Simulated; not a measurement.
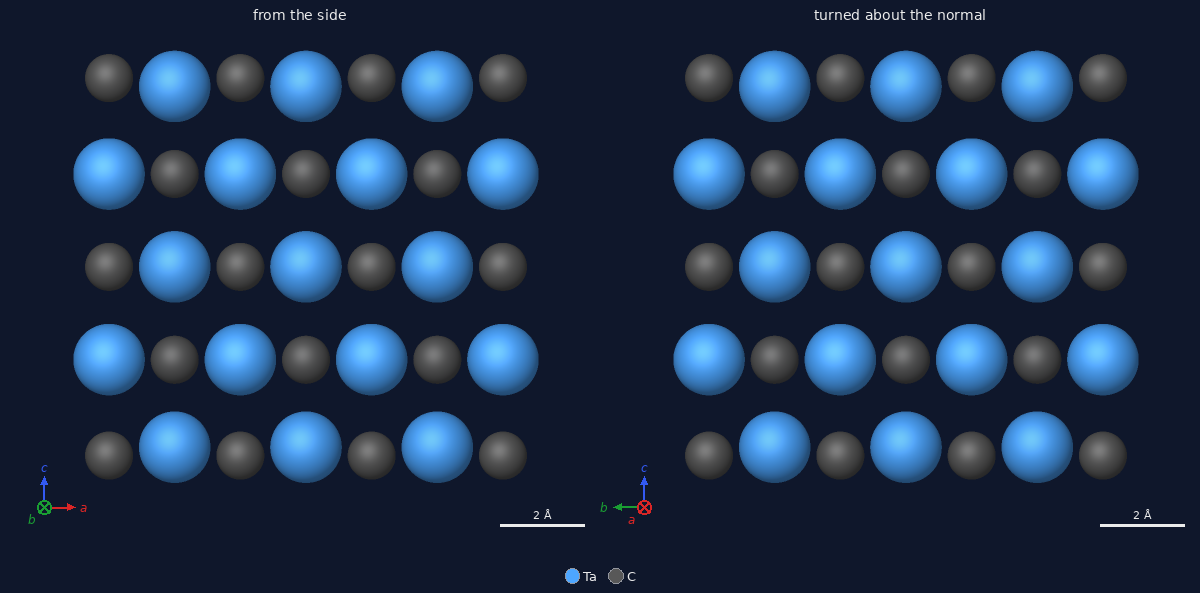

A spheres-only picture of a periodic slab, seen from the side and turned about the normal. The surface normal points up in side views; the vacuum is left out. 3×3 cells are drawn in the plane, with atoms at the edges repeated.

The cell holds 5 Ta, 5 C. The slab was cut from bulk TaC (Fm-3m).

**Name the terminations.**

The top face ends in C and Ta, the bottom face in C and Ta. The two faces are alike.

**What is its extent along the surface normal?**

About 9 Å from the lowest to the highest atom.

**Write the layer sequence, upper face first.**

Five planes: TaC / TaC / TaC / TaC / TaC.

**Along which plane was the crystal cut?**

(1 0 0).

Theory: DFT r2SCAN, scalar-relativistic, plane waves, PAW. Numerical settings: plane waves up to 500 eV, the zone sampled with 11×11×1 points, Gaussian smearing of 0.1 eV, no spin polarisation.

**Give the work function of each face.**

3.55 eV on both faces.

It goes back to a structure as deposited in the Crystallography Open Database, from which, or from its relaxed cell, a slab was cut. The atoms were relaxed in a fixed cell with DFT r2SCAN, scalar-relativistic, plane waves, PAW.

Cost: the r2SCAN relaxation behind this (10 atoms in its input) took 6.1 min of wall time on one thread of Intel Xeon at 2.7 GHz, with a peak memory of 1 GiB. The command was `dft run input.yaml --threads 1 --pin off --max-ram 2560MiB --backend cpu --events-out ev --progress --plain --runs-dir out`. The host was shared with other jobs. The program was a development build.
